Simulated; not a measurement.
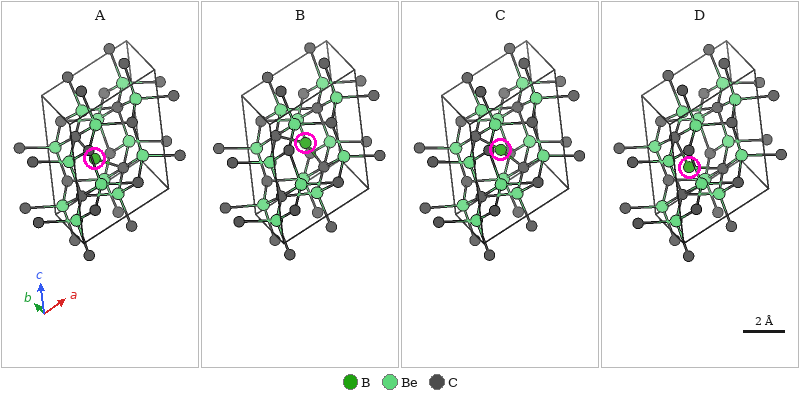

4 geometries from a converged minimum-energy path of a defect cell of composition Be₁₄BC₈ (23 atoms in the cell), shuffled. Style: ball-and-stick. Shown: the reduced simulation cell (origin moved), slightly off an axis. The moving atom is ringed, with any periodic copies. Lengths and directions refer to the drawn axes. Bonds to atoms that aren't drawn are left out.

All numbers below come from an electronic-structure code, DFT PBE, scalar-relativistic, plane waves, PAW. Set-up: plane-wave cutoff 420 eV; k-point mesh 3 × 3 × 3; Gaussian smearing 0.02 eV; 3 movable images; climbing image.

> Which of them lies highest in energy?

C. In order along the path, whose images run from 0 to 4: D (image 0, 0.000 eV), A (image 1, +0.204 eV), C (image 2, +0.237 eV), B (image 3, +0.160 eV). The B atom travels furthest, 1.84 Å from end to end, along [1 −1 1], on a straight line. At the highest image its nearest neighbour (C) is 1.49 Å away, against 1.72 Å at the start, and the surrounding atoms stand up to 0.09 Å off the mean of their end positions.

Limits of the set-up: the periodic images lie only 6.1 Å apart, so the values are limited by the cell's size.

The run took 80 s on 4 threads of Arm Neoverse V1, with other jobs on the host, peak memory 0.93 GiB.
